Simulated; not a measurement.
System: fluorite-type SnO₂, space group Fm-3m, 3 atoms in the primitive cell.

```xyz
3
Lattice="0.0000 2.5741 2.5741 2.5741 0.0000 2.5741 2.5741 2.5741 0.0000" Properties=species:S:1:pos:R:3 pbc="T T T"
Sn    0.0000    0.0000    0.0000
O     3.8612    3.8612    3.8612
O     1.2871    1.2871    1.2871
```

Method: r2SCAN, built-in PAW, spin-orbit coupling, no magnetisation, 7×7×7 k mesh, 500 eV cutoff.

Predict the main features of the band structure. The path is Γ–X–W–K–Γ–L–U–W–L–K|U–X.

The bands leave a gap. The gap along this path is 0.36 eV and indirect, from the valence-band top at W to the conduction-band bottom at Γ; the smallest direct gap is 1.65 eV, at Γ. At X the top valence band lies only 0.09 eV lower. The top valence band spans 2.1 eV and the lowest conduction band 4.7 eV. The direct gaps are 4.64 eV at U, 7.13 eV at L and 3.69 eV at X.

The PAW data sets were made with another functional. LDA, GGA and most meta-GGA functionals understate gaps. The cell is at −10 GPa in this functional. The usual form of SnO2 is rutile.

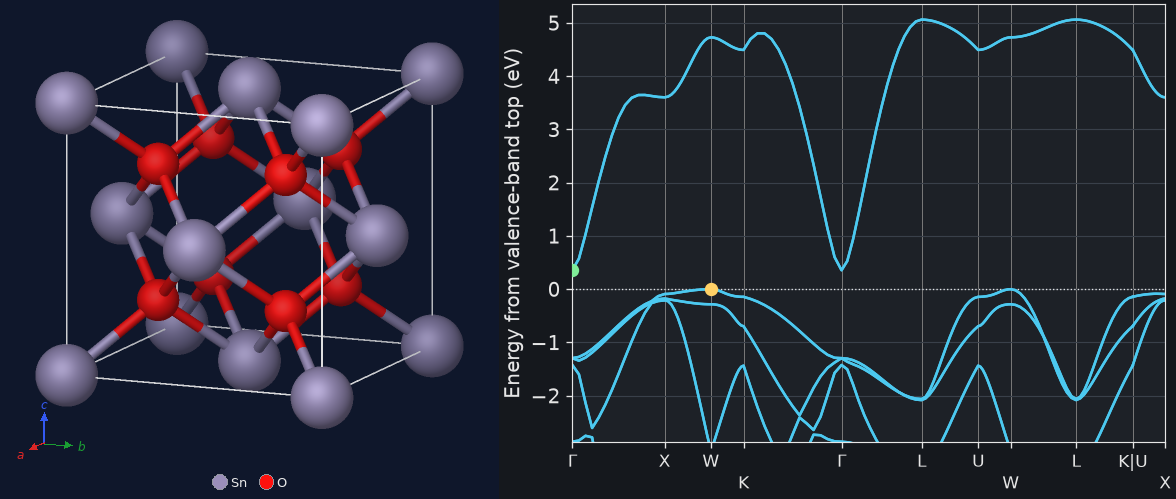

Band structure, beside the structure. Energies are counted from the top of the valence band.

Run time: the r2SCAN band structure with spin-orbit coupling behind this (3 atoms in its input) took 32 s (wall time) on 2 threads of Intel Xeon Platinum 8259CL (Skylake/Cascade Lake), with a peak memory of 0.6 GiB. The host was shared, and the program was a development build.
